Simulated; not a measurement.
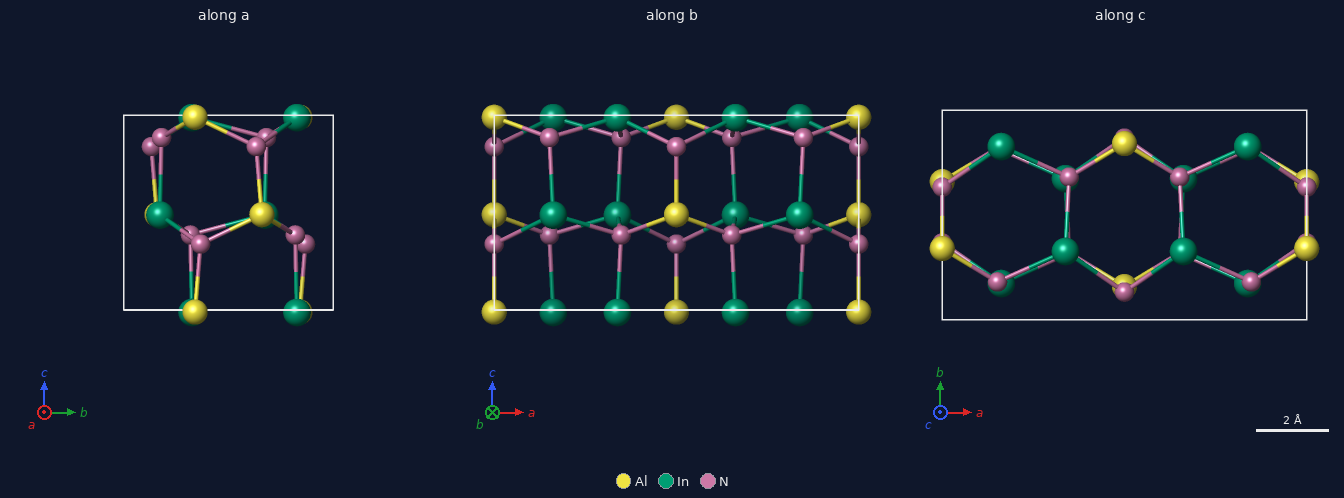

The figure gives a ball-and-stick picture of the atoms, viewed along the a axis, along the b axis and along the c axis. One conventional unit cell is framed, with atoms on its boundary repeated.

Lattice: a = 10.186 Å, b = 5.863 Å, c = 5.445 Å, α = 90.00°, β = 90.00°, γ = 90.00°.

Question: What ratio of elements does the structure have?

Answer: AlIn2N3. The cell holds 4 Al, 8 In, 12 N, counting shared atoms by their share.

Question: How is In coordinated?

Answer: Each In has four N in a tetrahedral arrangement at about 2.2 Å.

Question: What kind of network do the bonds form?

Answer: The bonds build a three-dimensional framework.

The structure comes from a structure listed in the Materials Project. What is shown is the relaxed result from the program, DFT PBEsol, scalar-relativistic, plane waves, PAW.

The PBEsol cell relaxation behind this (12 atoms in its input) took 83 s of wall time on 4 threads of Intel Xeon at 2.5 GHz (Skylake/Cascade Lake), with a peak memory of 0.76 GiB. The host was shared, so the time is rough. The program was a development build.
